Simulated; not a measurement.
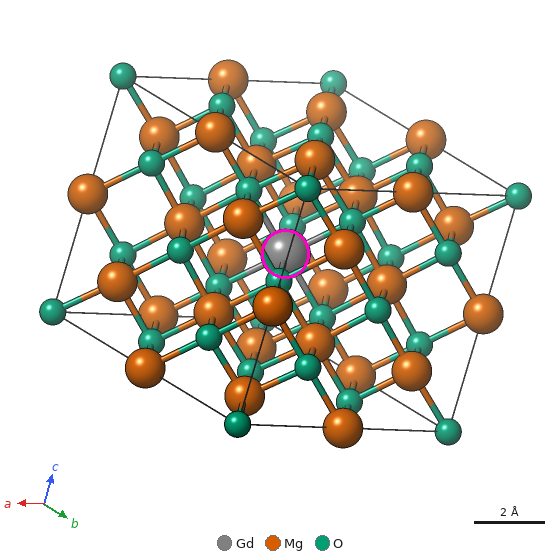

An orthographic ball-and-stick view of the structure, from a general direction. The supercell is drawn as a box. The host is MgO, in a cell of 32 sites, and the cell carries a charge of +1. A ring marks the defect's site.

Which defect is modelled here, and what are its neighbours?

Gadolinium on a magnesium site (a substitutional impurity). It is bonded to six O in an octahedral arrangement at about 2.2 Å.

The atoms were relaxed in the host's cell with DFT PBEsol, scalar-relativistic, plane waves, PAW.

Run time: the PBEsol relaxation behind this (32 atoms in its input) took 14 s of wall time on 8 threads of Arm Neoverse V1, with a peak memory of 1.2 GiB. The machine was shared with other jobs. The program was a development build.
